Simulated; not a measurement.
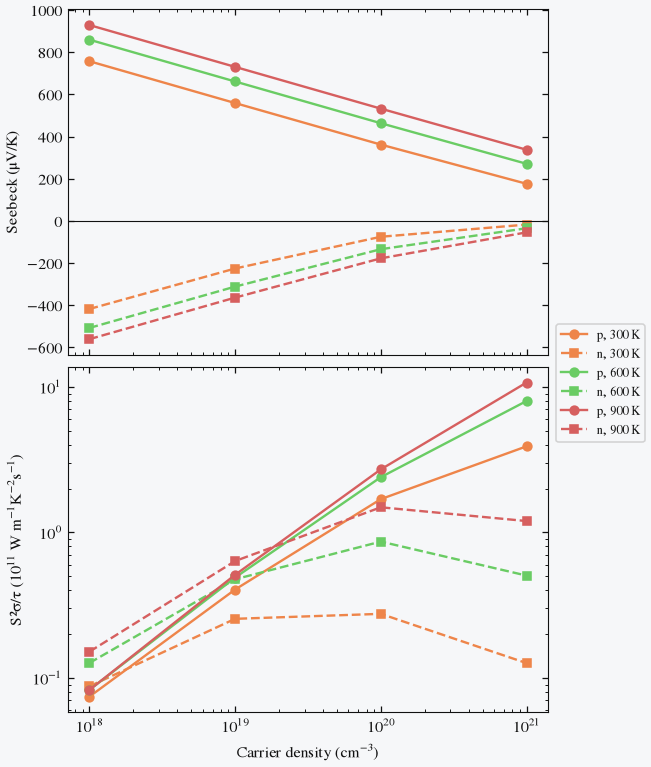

Seebeck coefficient and power factor over the relaxation time against doping (rigid bands, constant relaxation time).

System: CaF$_{2}$, space group Fm-3m (No. 225), 3 atoms in the cell.

```yaml
crystal:
  lattice:
    - [0.00000, 2.75544, 2.75544]
    - [2.75544, 0.00000, 2.75544]
    - [2.75544, 2.75544, 0.00000]
  atoms:
    - { symbol: Ca, position: [0.00000, 0.00000, 0.00000] }
    - { symbol: F, position: [0.25000, 0.25000, 0.25000] }
    - { symbol: F, position: [0.75000, 0.75000, 0.75000] }
```

Computed with an electronic-structure code: DFT PBE, scalar-relativistic, plane waves, PAW, no spin polarisation, 8×8×8 k mesh, 420 eV cutoff.

**What are the Seebeck coefficients at 300 K and 10¹⁹ cm⁻³, and what do they say about the bands?**

At 300 K and 10¹⁹ cm⁻³ the Seebeck coefficient is 559 μV/K for holes and −226 μV/K for electrons; the larger size for holes shows the larger density-of-states mass of the valence band.

**How does the Seebeck coefficient move with doping and temperature?**

At 300 K it goes from 757 to 176 μV/K for holes and from −418 to −17 μV/K for electrons between 10¹⁸ cm⁻³ and 10²¹ cm⁻³, so its size falls as carriers are added. At 10¹⁹ cm⁻³ the hole value goes from 559 to 730 μV/K on heating to 900 K.

The bands are interpolated from a finite k mesh, so the values are approximate.

Run time: the run behind this (3 atoms in its input, 3 SCF iterations) took 5.1 min on one thread of AMD EPYC 7R43 (Zen 3), with a peak memory of 0.91 GiB. The command was `dft run input.yaml --threads 1 --pin off --max-ram 3072MiB --backend cpu --events-out ev --progress --plain --runs-dir out`. The host was shared, so the time is rough. The program was a development build.
